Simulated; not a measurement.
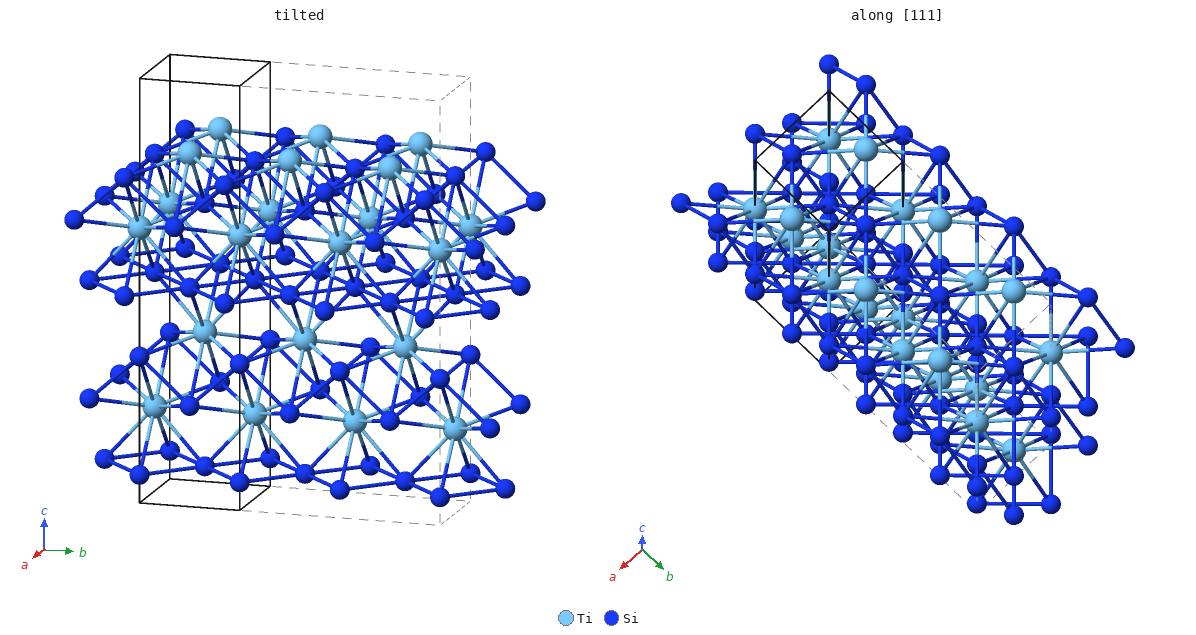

Drawn in the ball-and-stick manner and seen slightly off an axis and along [111]. The conventional unit cell (solid box) is repeated to 1×3×1 cells. Some atoms of the next cells are drawn as well.

State composition, symmetry and coordination.

Chemical formula TiSi2. The lattice is primitive orthorhombic and the space group Pmm2 (No. 25). There are 12 atoms in the cell: 4 Ti, 8 Si. By contacts within bonding range, the coordination numbers are Ti 6 to 10 (mean 9.0) and Si 6 to 8 (mean 7.5). Some metal-metal contacts may not be counted. The contacts within bonding distance build TiSi2 layers parallel to (001).

The structure was taken from a structure listed in the Materials Project. The crystal was then opened or pressed together across a cut. It went into a calculation with the program.

At this level of theory the run's own cell isn't at rest (forces up to 0.8 eV/Å), so its distances can differ from those at equilibrium, the more so the softer the solid.

The PBEsol single point behind this (12 atoms in its input) needed 55 s of wall time on 2 threads of Intel Xeon at 2.8 GHz (Skylake/Cascade Lake), with a peak memory of 1.2 GiB. The host was shared, so the time is rough. The program was a development build.
